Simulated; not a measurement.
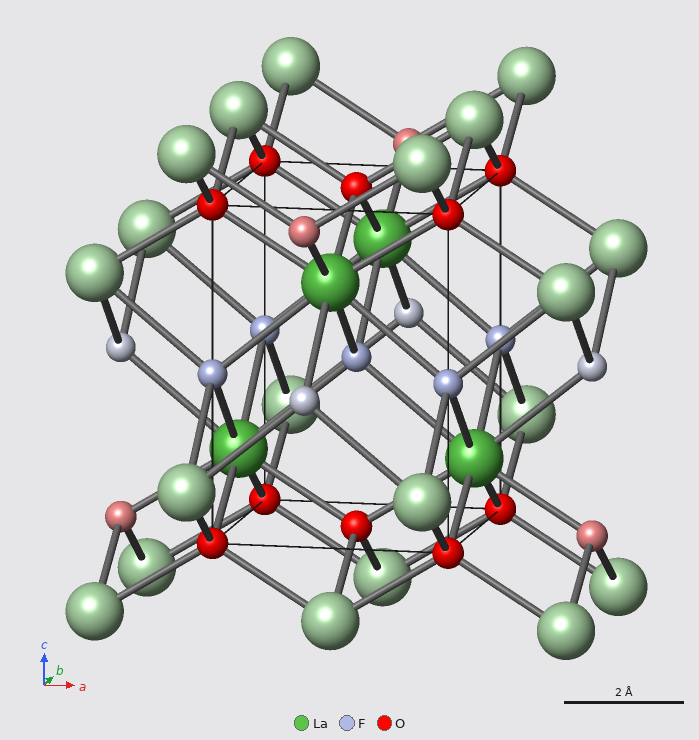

Structure drawing (ball-and-stick), viewed slightly off an axis. Thin lines show the conventional unit cell, with boundary atoms drawn in all their periodic places. Atoms just outside the outline that bond to atoms inside are added, in fainter colours. Cell: a = 4.06 Å, b = 4.06 Å, c = 5.80 Å, α = 90.00°, β = 90.00°, γ = 90.00°.

Shown is a structure as deposited in the Crystallography Open Database, scaled to 98.4 % of the listed volume, as it stood before any relaxation. It was run through an electronic-structure code as a DFT input.

Q: State composition, symmetry and coordination.

A: The structure is one of LaOF. It belongs to space group P4/nmm (No. 129) and has a primitive tetragonal lattice. It has 6 atoms to the cell (2 La, 2 O, 2 F). La bonds to four F and four O in a distorted cubic arrangement (about 2.6 Å to F, 2.4 Å to O). Each F has four La in a distorted tetrahedral arrangement at about 2.6 Å. About every O there are four La in a distorted tetrahedral arrangement at about 2.4 Å. The bonds build a three-dimensional framework.

Calculation details: DFT, PAW plane waves, PBE; plane-wave cutoff 420 eV, 6×6×5 k-mesh, Fermi-Dirac smearing of 0.1 eV, no spin polarisation.

Q: Classify it as metallic or gapped, with the value.

A: An insulator at this level, with a gap of 4.70 eV on the k-mesh.

Q: How charged are the atoms, by the Bader scheme?

A: La +2.14 e; O -1.31 e; F -0.82 e.

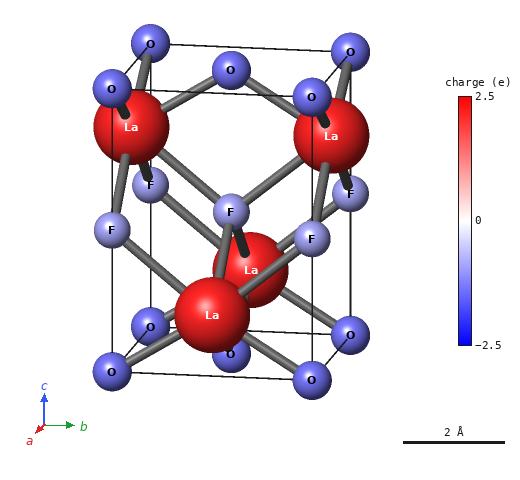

The atoms coloured by those charges. The run's cell of 6 atoms is drawn.

Q: Is the structure relaxed at this level of theory?

A: No. The largest force is 0.10 eV/Å, on La. The pressure is 3.1 GPa, so the cell would expand.

The run behind this (6 atoms in its input) took 40 s of wall time on one thread (processor not recorded). The program was a development build.
